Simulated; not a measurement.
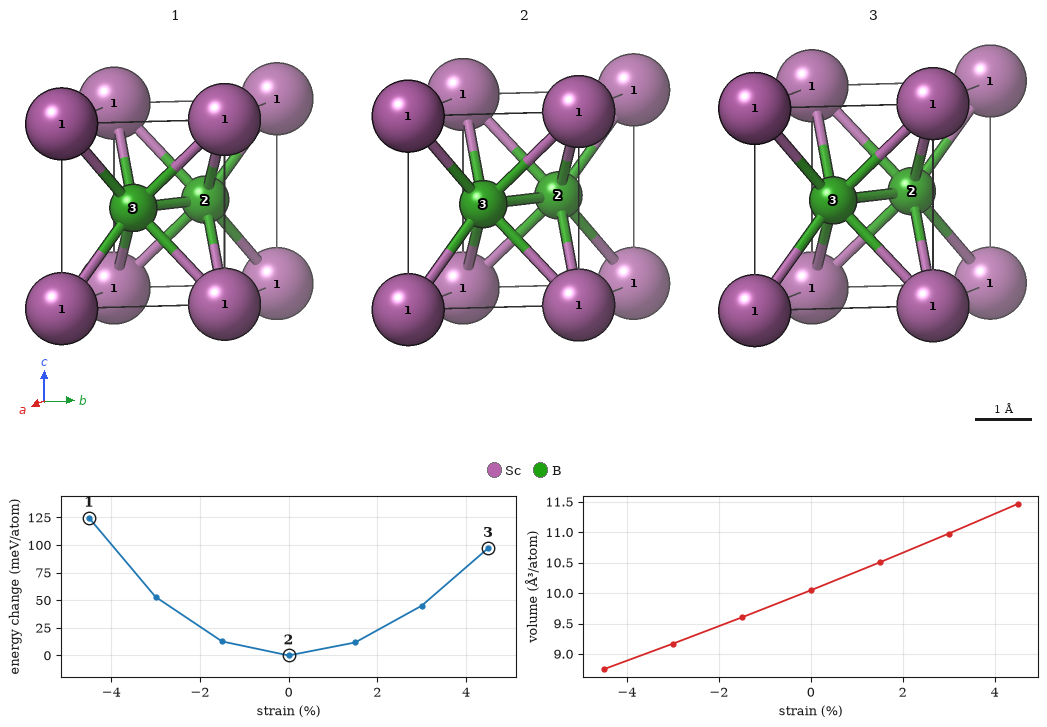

Members of a series of calculations on crystalline ScB₂ (set up in P6/mmm), marked on the first curve. Style: ball-and-stick. Shown: the cell of the calculation, slightly off an axis.

These are results of an electronic-structure code, DFT PBE, scalar-relativistic, plane waves, PAW, not measurements. Settings: plane-wave cutoff 420 eV; k-point mesh 15 × 15 × 12; occupations gaussian; smearing width 0.1 eV; no spin polarisation.

Q: Describe the series.

A: Equal strain along all axes, cell held, atoms relaxed. 1 (strain −4.5 %): energy change 125 meV/atom, volume 8.75 Å³ per atom. 2 (strain 0.0 %): energy change 0.0 meV/atom, volume 10.05 Å³ per atom. 3 (strain 4.5 %): energy change 97.2 meV/atom, volume 11.46 Å³ per atom. The rest compares 1 with 3. Cell: a = b 3.002 → 3.285 Å (+9.4 %), c 3.364 → 3.681 Å (+9.4 %). Volume +31.0 %. Some distances before and after: B–Sc 2.415 → 2.643 Å, B–B 1.733 → 1.896 Å.

Time and hardware: 7 of the runs behind this (PBE single point; inputs of 3 atoms) needed 4.2 to 6.2 s of wall time each (median 4.9 s), on one thread (processor not recorded). The program was a development build.
